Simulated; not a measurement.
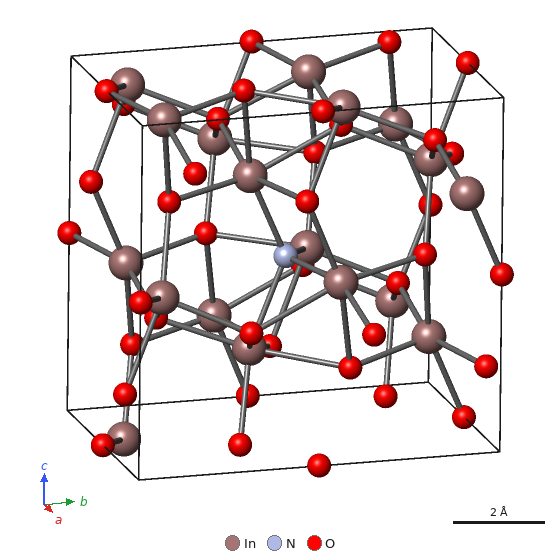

An orthographic ball-and-stick view of the structure, slightly off an axis. Lines trace the edges of the supercell. The host is In2O3, in a cell of 40 sites, and the cell carries a charge of -1.

**Where does the cell differ from the host, and how?**

Nitrogen on an oxygen site (a substitutional impurity). It is bonded to four In at about 2.1 to 2.2 Å. Not all metal-metal contacts are counted.

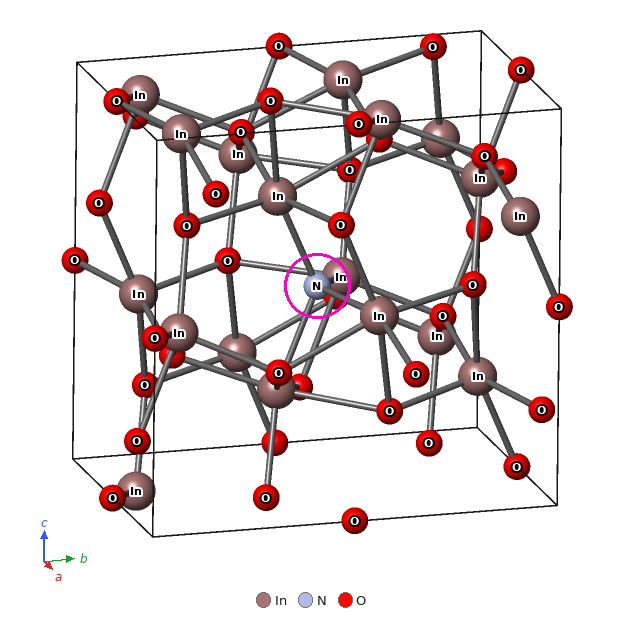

The same cell with a ring at the defect's site.

The atoms were relaxed in the host's cell with DFT PBE, scalar-relativistic, plane waves, PAW.

Time and hardware: the PBE relaxation behind this (40 atoms in its input) took 1.9 min on 4 threads of Arm Neoverse V1, with a peak memory of 1.8 GiB. The machine was shared, so the time is rough. The program was a development build.
